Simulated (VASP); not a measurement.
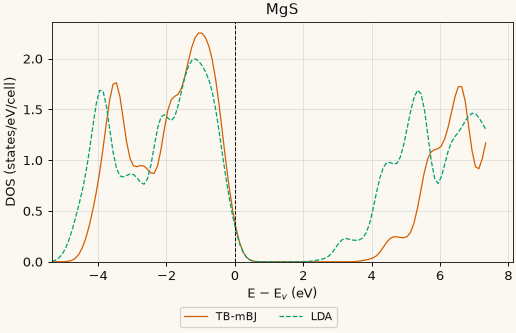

Total densities of states of rocksalt MgS, space group Fm-3m, 2 atoms in the primitive cell (cubic a = 5.203 Å), by two methods on the same cell. The DOS curves are built from the levels of the k mesh with Gaussians 0.55 eV wide, which also blur the band edges; ripples of that width can come from the mesh. Each is counted from its own valence-band top.

Q: What changes from one method to the other?

A: TB-mBJ gives a gap of 4.00 eV and LDA gives a gap of 2.56 eV.

Settings. TB-mBJ: VASP PAW PBE potentials, release 64 (S, Mg), no spin polarisation, no spin-orbit coupling, 8×8×8 k mesh, 520 eV cutoff, Gaussian smearing of 0.02 eV (VASP). LDA: VASP PAW LDA potentials, release 64 (S, Mg), no spin polarisation, no spin-orbit coupling, 8×8×8 k mesh, 520 eV cutoff, Gaussian smearing of 0.02 eV (VASP 6.6.1).

Gaps are the smallest over all k points computed. The cell was derived from a database entry in an earlier step, so it needn't be the measured one. LDA, GGA and most meta-GGA functionals understate gaps. TB-mBJ: the PAW data sets were made with another functional. TB-mBJ: this is a model potential built to give gaps, with no total energy.

Wall times with 2 atoms in the input: LDA band structure, 14 s; TB-mBJ band structure, 38 s. They ran on one MPI rank of Intel Xeon Platinum 8559C (Emerald Rapids). Launch command: `mpirun -np 1 vasp_std > vasp.out`. Each time covers all that its run computed. The hosts were shared with other jobs, which can slow a run.
